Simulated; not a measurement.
**Run report: PbClF, geometry relaxation (part 1 of 2)**

PbClF (P4/nmm, 6 atoms in the cell), computed with DFT PBE+D3(BJ), scalar-relativistic, plane waves, PAW, no spin polarisation.

The structure derives from an entry of the Crystallography Open Database.

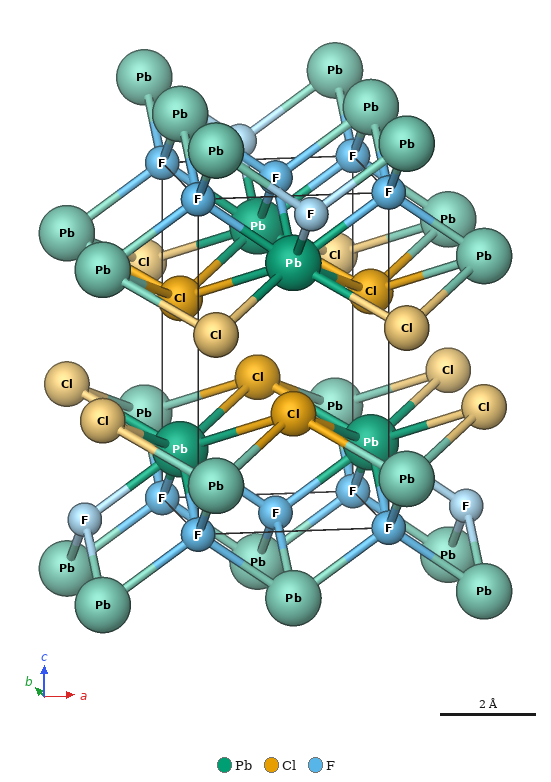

The starting structure (ball-and-stick view of the cell of the calculation, seen slightly off an axis; neighbours outside the cell are drawn fainter).

Input file
```yaml
crystal:
  lattice:
    - [4.106, 0.0, 0.0]
    - [0.0, 4.106, 0.0]
    - [0.0, 0.0, 7.23]
  atoms:
    - { symbol: Pb, position: [0.0, 0.5, 0.2] }
    - { symbol: Pb, position: [0.5, 0.0, 0.8] }
    - { symbol: Cl, position: [0.0, 0.5, 0.65] }
    - { symbol: Cl, position: [0.5, 0.0, 0.35] }
    - { symbol: F, position: [0.0, 0.0, 0.0] }
    - { symbol: F, position: [0.5, 0.5, 0.0] }
basis:
  ecutwfc: 420
kpoints:
  mp_grid: { grid: [6, 6, 4] }
hamiltonian:
  xc: pbe
  dispersion: d3bj
scf:
  occupations: { method: gaussian, width: 0.02 }
output:
  forces: true
  stress: true
  eigenvalues: true
  write_density: true
  write_potential: true
  elf: true
  volumetric_format: npy
relax:
  adjacent_minimum: "off"
  f_tol: 0.02
  max_steps: 70
  cell: { stress_tol: 0.1 }
```

Machine: 2 threads of Arm Neoverse V2, 24 GiB of memory available, shared host.

Run as:
```bash
dft run input.yaml --threads 2 --pin off --max-ram 5120MiB --backend cpu --events-out ev --progress --plain --runs-dir out
```

The program's output
```
Engine: dft, aarch64-unknown-linux-gnu
Pseudopotentials: kind: paw
Pseudopotential: Pb, paw, valence charge 14, recommended cutoff 420 eV (normal), Pb.paw
Pseudopotential: Cl, paw, valence charge 7, recommended cutoff 420 eV (normal), Cl.paw
Pseudopotential: F, paw, valence charge 7, recommended cutoff 420 eV (normal), F.paw
Functional definition: PBE
  parameter kappa = 0.804
  parameter beta = 0.06672455060314922
  exchange = pbe_x(kappa = kappa, mu = beta*pi^2/3)
  correlation = pbe_c(beta = beta)
Crystal: 6 atoms, lattice volume = 121.892 Å³
Basis set: ecut = 420 eV, 2385 PW (Γ), exchange–correlation on 60×60×100 points (8 copies of the dense FFT grid, shifted against one another)
Bands: 34, of which v1, the nominal top of the filled ones, is band 28 counted from 1 (27 counted from 0)
Symmetry: 16 space group operations
Space group: P4/nmm (ITA 129), of the structure as read, at distance tolerance 5.0e-5 Å
k-points: 30 of 144
Non-local potential: Pb, projectors of the file, l = 0: 2, l = 1: 2, l = 2: 2, l = 3: 2
Non-local potential: Cl, projectors of the file, l = 0: 2, l = 1: 2, l = 2: 2
Non-local potential: F, projectors of the file, l = 0: 2, l = 1: 2, l = 2: 1
PAW form: soft (Blöchl's): semilocal exchange-correlation on the pseudo side does not see the compensation charge
PAW one-centre angular grid: Pb, 590 points (default); XC on 64 Gauss nodes
PAW one-centre angular grid: Cl, 110 points (default); XC on 64 Gauss nodes
PAW one-centre angular grid: F, 110 points (default); XC on 64 Gauss nodes
Initial density: superposition of atomic densities (neutral atoms: chi_scale 0, normalization atom), corrected by the library's trained network
Initial wavefunctions: pseudopotential atomic-orbital guess
Functional: x = pbe(κ = 0.804, μ = 0.2195149727645171), c = pbe(β = 0.06672455060314922)
SCF iter   1: F=—  HF=-27595.041622 eV  |F-HF|=—  |Δ(HF+E_count)|=         —  Δρ=9.16e-4  dr2=6.67e-4  ethr=1.77e-3  ⟨swp⟩=7.6  Hψ=4530  notcnv=0
preconditioner: auto → Resta (q_TF=auto, 2.397 Å⁻¹)  ε∞=3.8  [insulator: Δε(μ)=3.360 eV  Ē_g=14.922 eV  σ=0.020 eV  W_gap=1.00  n_scr=36 (ndim 8)  ℏωp=25.2 eV  f_vac=0.014  D(μ)=0.00/eV (n_scr^D=0)  ε∞_Penn≈3.8]
SCF iter   2: F=—  HF=-27595.043667 eV  |F-HF|=—  |Δ(HF+E_count)|=   2.04e-3  Δρ=4.84e-4  dr2=1.22e-4  ethr=1.19e-6  ⟨swp⟩=2.8  Hψ=2389  notcnv=0  defer=15
SCF iter   3: F=—  HF=-27595.043980 eV  |F-HF|=—  |Δ(HF+E_count)|=   3.13e-4  Δρ=2.06e-4  dr2=2.77e-5  ethr=2.17e-7  ⟨swp⟩=2.0  Hψ=1807  notcnv=0  defer=15
SCF iter   4: F=—  HF=-27595.043952 eV  |F-HF|=—  |Δ(HF+E_count)|=   2.80e-5  Δρ=6.15e-5  dr2=3.02e-6  ethr=4.95e-8  ⟨swp⟩=2.0  Hψ=1802  notcnv=0  defer=15
SCF iter   5: F=—  HF=-27595.043956 eV  |F-HF|=—  |Δ(HF+E_count)|=   4.05e-6  Δρ=1.25e-5  dr2=1.48e-7  ethr=5.39e-9  ⟨swp⟩=2.0  Hψ=1405  notcnv=0  defer=15
SCF iter   6: F=-27595.043956 eV  HF=-27595.043956 eV  |F-HF|=2.14e-8  |Δ(HF+E_count)|=   2.92e-7  Δρ=3.67e-6  dr2=1.31e-8  ethr=1.79e-10  ⟨swp⟩=12.2  Hψ=7395  notcnv=0
SCF 1 converged in 6 iterations: F = -27595.043956 eV  dr2 = 1.31e-8
  greatest PAW one-centre occupation: 0.983 electrons in one spin orbital (limit 2), on the Pb atom at site 1 (counted from 0), in its partial waves of l = 2
relax step   1: F+E_penalty+E_count = -27595.04395615 eV  Δ(F+E_penalty+E_count) = +0.000e0 eV  max|allowed force component| = 5.400e-1 eV/Å  Δτ_max = 0.0000 Å  P = +1.161 GPa  Ω = 121.892 Å³  (6 SCF iters, dr2 threshold 1.00e-7 eV, accepted)
Crystal: 6 atoms, lattice volume = 123.432 Å³
Basis set: ecut = 420 eV, 2393 PW (Γ), exchange–correlation on 60×60×100 points (8 copies of the dense FFT grid, shifted against one another)
Initial density: handed on by an earlier stage of this run
Initial wavefunctions: those handed on with the density
iter 1 solved again at ethr=1.19e-4 eV; its pass at ethr=3.10e-3 eV (dr2=6.68e-2 eV) is discarded
SCF iter   1: F=—  HF=-27595.060479 eV  |F-HF|=—  |Δ(HF+E_count)|=         —  Δρ=7.55e-3  dr2=6.69e-2  ethr=1.19e-4  ⟨swp⟩=1.6  Hψ=5227  notcnv=0
preconditioner: auto → Resta (q_TF=auto, 2.392 Å⁻¹)  ε∞=3.9  [insulator: Δε(μ)=3.585 eV  Ē_g=14.706 eV  σ=0.020 eV  W_gap=1.00  n_scr=36 (ndim 8)  ℏωp=25.0 eV  f_vac=0.014  D(μ)=0.00/eV (n_scr^D=0)  ε∞_Penn≈3.9]
SCF iter   2: F=—  HF=-27595.045854 eV  |F-HF|=—  |Δ(HF+E_count)|=   1.46e-2  Δρ=4.12e-3  dr2=1.54e-2  ethr=1.19e-4  ⟨swp⟩=3.0  Hψ=1965  notcnv=0
SCF iter   3: F=—  HF=-27595.043813 eV  |F-HF|=—  |Δ(HF+E_count)|=   2.04e-3  Δρ=1.72e-3  dr2=4.45e-3  ethr=2.74e-5  ⟨swp⟩=2.0  Hψ=2040  notcnv=0
SCF iter   4: F=—  HF=-27595.043258 eV  |F-HF|=—  |Δ(HF+E_count)|=   5.56e-4  Δρ=8.28e-4  dr2=6.61e-4  ethr=7.94e-6  ⟨swp⟩=2.0  Hψ=1908  notcnv=0
SCF iter   5: F=—  HF=-27595.043287 eV  |F-HF|=—  |Δ(HF+E_count)|=   2.91e-5  Δρ=1.50e-4  dr2=3.23e-5  ethr=1.18e-6  ⟨swp⟩=2.0  Hψ=1761  notcnv=0
SCF iter   6: F=—  HF=-27595.043296 eV  |F-HF|=—  |Δ(HF+E_count)|=   9.72e-6  Δρ=3.27e-5  dr2=1.91e-6  ethr=5.77e-8  ⟨swp⟩=2.0  Hψ=1857  notcnv=0
SCF iter   7: F=-27595.043298 eV  HF=-27595.043298 eV  |F-HF|=1.51e-7  |Δ(HF+E_count)|=   1.45e-6  Δρ=8.76e-6  dr2=1.07e-7  ethr=1.07e-9  ⟨swp⟩=10.9  Hψ=7793  notcnv=0
SCF 2 converged in 7 iterations: F = -27595.043298 eV  dr2 = 1.07e-7
  Residual-converged pass: ⟨swp⟩=1.0  Hψ=1140  notcnv=0  max |occ|·‖R‖ = 7.0e-9 eV (tolerance 1.0e-8 eV)  dr2=1.07e-7  dr2_onsite=1.62e-9  max |Δocc| = 0.0e0
relax step   2: F+E_penalty+E_count = -27595.04329799 eV  Δ(F+E_penalty+E_count) = +6.582e-4 eV  max|allowed force component| = 5.377e-1 eV/Å  Δτ_max = 0.1107 Å  P = -0.884 GPa  Ω = 123.432 Å³  energy of the carried Pulay correction = -1.934e-3 eV  (7 SCF iters, dr2 threshold 6.00e-7 eV, accepted)
Crystal: 6 atoms, lattice volume = 122.951 Å³
iter 1 solved again at ethr=2.77e-5 eV; its pass at ethr=3.10e-3 eV (dr2=1.55e-2 eV) is discarded
SCF iter   1: F=—  HF=-27595.081849 eV  |F-HF|=—  |Δ(HF+E_count)|=         —  Δρ=3.78e-3  dr2=1.59e-2  ethr=2.77e-5  ⟨swp⟩=2.5  Hψ=5277  notcnv=0
preconditioner: auto → Resta (q_TF=auto, 2.393 Å⁻¹)  ε∞=3.9  [insulator: Δε(μ)=3.551 eV  Ē_g=14.792 eV  σ=0.020 eV  W_gap=1.00  n_scr=36 (ndim 8)  ℏωp=25.1 eV  f_vac=0.014  D(μ)=0.00/eV (n_scr^D=0)  ε∞_Penn≈3.9]
SCF iter   2: F=—  HF=-27595.078119 eV  |F-HF|=—  |Δ(HF+E_count)|=   3.73e-3  Δρ=2.05e-3  dr2=3.83e-3  ethr=2.77e-5  ⟨swp⟩=3.0  Hψ=1980  notcnv=0
SCF iter   3: F=—  HF=-27595.077420 eV  |F-HF|=—  |Δ(HF+E_count)|=   6.99e-4  Δρ=8.71e-4  dr2=1.09e-3  ethr=6.84e-6  ⟨swp⟩=2.0  Hψ=2039  notcnv=0
SCF iter   4: F=—  HF=-27595.077255 eV  |F-HF|=—  |Δ(HF+E_count)|=   1.65e-4  Δρ=3.94e-4  dr2=1.51e-4  ethr=1.95e-6  ⟨swp⟩=2.1  Hψ=1837  notcnv=0
SCF iter   5: F=—  HF=-27595.077237 eV  |F-HF|=—  |Δ(HF+E_count)|=   1.83e-5  Δρ=7.74e-5  dr2=8.26e-6  ethr=2.69e-7  ⟨swp⟩=2.0  Hψ=1734  notcnv=0
SCF iter   6: F=-27595.077243 eV  HF=-27595.077243 eV  |F-HF|=2.74e-7  |Δ(HF+E_count)|=   6.07e-6  Δρ=1.70e-5  dr2=5.09e-7  ethr=1.07e-9  ⟨swp⟩=7.9  Hψ=7634  notcnv=0
SCF 3 converged in 6 iterations: F = -27595.077243 eV  dr2 = 5.09e-7
relax step   3: F+E_penalty+E_count = -27595.07724328 eV  Δ(F+E_penalty+E_count) = -3.395e-2 eV  max|allowed force component| = 1.456e-2 eV/Å  Δτ_max = 0.0550 Å  P = -0.150 GPa  Ω = 122.951 Å³  energy of the carried Pulay correction = -1.332e-3 eV  (6 SCF iters, dr2 threshold 6.00e-7 eV, accepted)
Crystal: 6 atoms, lattice volume = 122.655 Å³
iter 1 solved again at ethr=3.00e-7 eV; its pass at ethr=3.10e-3 eV (dr2=1.68e-4 eV) is discarded
SCF iter   1: F=—  HF=-27595.077909 eV  |F-HF|=—  |Δ(HF+E_count)|=         —  Δρ=2.14e-4  dr2=1.54e-4  ethr=3.00e-7  ⟨swp⟩=2.7  Hψ=4974  notcnv=0
preconditioner: auto → Resta (q_TF=auto, 2.394 Å⁻¹)  ε∞=3.9  [insulator: Δε(μ)=3.519 eV  Ē_g=14.802 eV  σ=0.020 eV  W_gap=1.00  n_scr=36 (ndim 8)  ℏωp=25.1 eV  f_vac=0.011  D(μ)=0.00/eV (n_scr^D=0)  ε∞_Penn≈3.9]
SCF iter   2: F=—  HF=-27595.077877 eV  |F-HF|=—  |Δ(HF+E_count)|=   3.24e-5  Δρ=1.32e-4  dr2=2.08e-5  ethr=2.74e-7  ⟨swp⟩=2.7  Hψ=1702  notcnv=0
SCF iter   3: F=—  HF=-27595.077846 eV  |F-HF|=—  |Δ(HF+E_count)|=   3.10e-5  Δρ=5.32e-5  dr2=6.54e-6  ethr=3.72e-8  ⟨swp⟩=2.1  Hψ=1813  notcnv=0
SCF iter   4: F=—  HF=-27595.077844 eV  |F-HF|=—  |Δ(HF+E_count)|=   1.41e-6  Δρ=1.88e-5  dr2=4.81e-7  ethr=1.17e-8  ⟨swp⟩=2.6  Hψ=1389  notcnv=0
SCF iter   5: F=-27595.077844 eV  HF=-27595.077844 eV  |F-HF|=2.37e-8  |Δ(HF+E_count)|=   6.72e-8  Δρ=4.89e-6  dr2=1.90e-8  ethr=1.57e-10  ⟨swp⟩=9.0  Hψ=7035  notcnv=0
SCF 4 converged in 5 iterations: F = -27595.077844 eV  dr2 = 1.90e-8
relax step   4: F+E_penalty+E_count = -27595.07784432 eV  Δ(F+E_penalty+E_count) = -6.010e-4 eV  max|allowed force component| = 5.192e-3 eV/Å  Δτ_max = 0.0037 Å  P = -0.016 GPa  Ω = 122.655 Å³  energy of the carried Pulay correction = -9.605e-4 eV  (5 SCF iters, dr2 threshold 8.80e-8 eV, accepted)
Initial wavefunctions: pseudopotential atomic-orbital guess (no wavefunctions were taken with the density)
iter 1 solved again at ethr=1.12e-7 eV; its pass at ethr=3.10e-3 eV (dr2=6.27e-5 eV) is discarded
SCF iter   1: F=—  HF=-27595.078921 eV  |F-HF|=—  |Δ(HF+E_count)|=         —  Δρ=4.10e-5  dr2=3.13e-7  ethr=1.12e-7  ⟨swp⟩=3.0  Hψ=7296  notcnv=0
preconditioner: auto → Resta (q_TF=auto, 2.394 Å⁻¹)  ε∞=3.9  [insulator: Δε(μ)=3.519 eV  Ē_g=14.803 eV  σ=0.020 eV  W_gap=1.00  n_scr=36 (ndim 8)  ℏωp=25.1 eV  f_vac=0.011  D(μ)=0.00/eV (n_scr^D=0)  ε∞_Penn≈3.9]
SCF iter   2: F=—  HF=-27595.078895 eV  |F-HF|=—  |Δ(HF+E_count)|=   2.54e-5  Δρ=1.84e-5  dr2=1.02e-7  ethr=5.58e-10  ⟨swp⟩=2.0  Hψ=1860  notcnv=0
SCF iter   3: F=—  HF=-27595.078896 eV  |F-HF|=—  |Δ(HF+E_count)|=   4.03e-7  Δρ=8.81e-6  dr2=1.34e-8  ethr=1.83e-10  ⟨swp⟩=2.1  Hψ=1383  notcnv=0
SCF iter   4: F=—  HF=-27595.078896 eV  |F-HF|=—  |Δ(HF+E_count)|=   1.01e-7  Δρ=5.84e-7  dr2=4.00e-10  ethr=2.39e-11  ⟨swp⟩=2.0  Hψ=1835  notcnv=0
SCF iter   5: F=-27595.078896 eV  HF=-27595.078896 eV  |F-HF|=2.91e-11  |Δ(HF+E_count)|=  5.53e-10  Δρ=2.08e-7  dr2=6.27e-11  ethr=1.00e-12  ⟨swp⟩=6.1  Hψ=4929  notcnv=0
SCF 5 converged in 5 iterations: F = -27595.078896 eV  dr2 = 6.27e-11
relax step   5: F+E_penalty+E_count = -27595.07889589 eV  Δ(F+E_penalty+E_count) = -1.052e-3 eV  max|allowed force component| = 5.171e-3 eV/Å  Δτ_max = 0.0000 Å  P = +0.002 GPa  Ω = 122.655 Å³  stress off target by 3.09e-2 GPa  SCF on the basis re-selected at this cell (its energy is not comparable with the rows above)  (5 SCF iters)
```

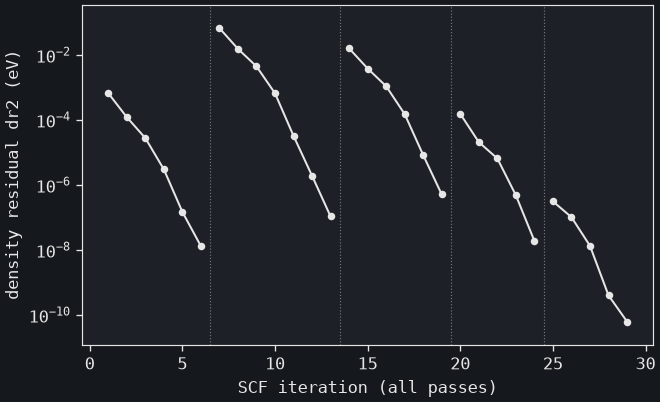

Convergence of the self-consistent field: density residual dr2 against the SCF iteration. The dotted lines part the SCF passes of the relaxation: geometry steps, rejected trials and re-solves on a re-selected basis. The 5 passes take 5 to 7 iterations each, 29 in all.

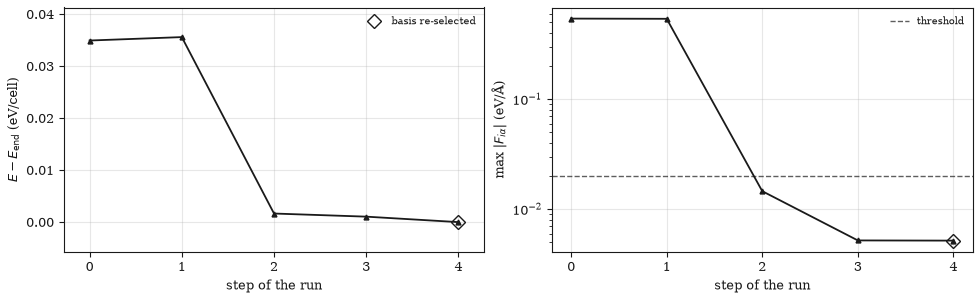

Progress of the relaxation, step by step (the first geometry is step 0 here and step 1 in the log).

Time and hardware: the PBE+D3(BJ) cell relaxation behind this (6 atoms in its input) needed 18 s (wall time) on 2 threads of Arm Neoverse V2. The machine was shared, so the time is rough. The program was a development build.
